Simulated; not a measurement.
# Li2BPt3: what the fields show

```
CELL_PARAMETERS angstrom
6.75590 0.00000 0.00000
0.00000 6.75590 0.00000
0.00000 0.00000 6.75590
ATOMIC_POSITIONS crystal
Li 0.30423 0.30423 0.30423
Li 0.44577 0.55423 0.05423
Li 0.19577 0.69577 0.80423
Li 0.05423 0.44577 0.55423
Li 0.80423 0.19577 0.69577
Li 0.94577 0.94577 0.94577
Li 0.69577 0.80423 0.19577
Li 0.55423 0.05423 0.44577
B 0.87500 0.37500 0.12500
B 0.37500 0.12500 0.87500
B 0.62500 0.62500 0.62500
B 0.12500 0.87500 0.37500
Pt 0.12500 0.31038 0.93962
Pt 0.43962 0.37500 0.68962
Pt 0.37500 0.68962 0.43962
Pt 0.06038 0.62500 0.18962
Pt 0.62500 0.18962 0.06038
Pt 0.93962 0.12500 0.31038
Pt 0.87500 0.81038 0.56038
Pt 0.56038 0.87500 0.81038
Pt 0.68962 0.43962 0.37500
Pt 0.18962 0.06038 0.62500
Pt 0.31038 0.93962 0.12500
Pt 0.81038 0.56038 0.87500
```

Space group P4₃32.

Computed with DFT PBEsol, scalar-relativistic, plane waves, PAW.

The density is the valence pseudo-density of a PAW calculation; it isn't the true density close to the nuclei.

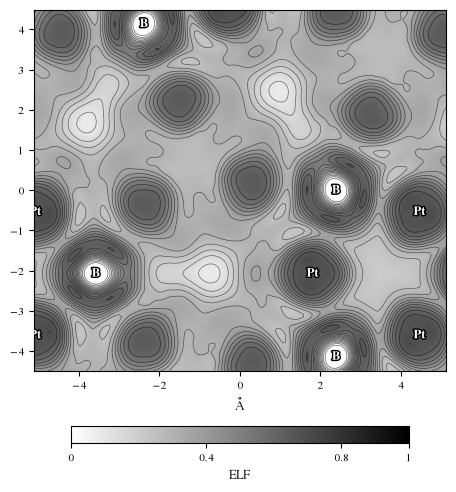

Figure 1. ELF on the (111) plane of the conventional cell.

Q: What does the map show?

A:
- The section cuts through B and Pt sites.
- Atoms just off the plane (Pt, 0.5 Å away) can leave unmarked features too.
- B–Pt (2.15 Å): the ELF peaks at about 0.65 in the valence shell of B, 0.7 Å from its nucleus, and is about 0.40 at the midpoint.
- The features right at Pt lie inside the PAW spheres, where the map follows smoothed inner orbitals and isn't to be read closely.

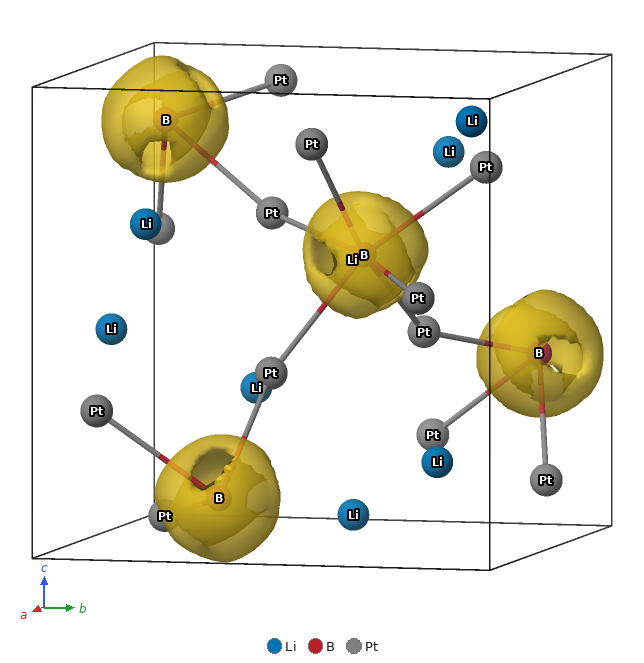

Figure 2. Isosurface of the ELF at 0.55 (yellow), seen at an oblique angle. Core shells and regions of very low density are left out. Sticks mark near contacts.

Q: Describe the localisation domains.

A: At this value the surface marks out four regions wrapped around B (the valence shell of each), counted in one cell of 24 atoms. Regions shared between cells count once. Profiles from the grid: Li–Li (2.57 Å): the ELF is about 0.10 at the midpoint (no shared electron pair shows on this line).

Q: Metal or insulator at this level of theory?

A: It has no gap at the Fermi level in this calculation.

Time and hardware: the PBEsol single point behind this (24 atoms in its input) took 2.4 min (wall time) on 8 threads of Intel Xeon at 2.5 GHz (Skylake/Cascade Lake), with a peak memory of 4.3 GiB. Launch command: `dft run input.yaml --threads 8 --pin off --max-ram 22528MiB --backend cpu --events-out ev --progress --plain --runs-dir out`. The host was shared with other jobs. The program was a development build.
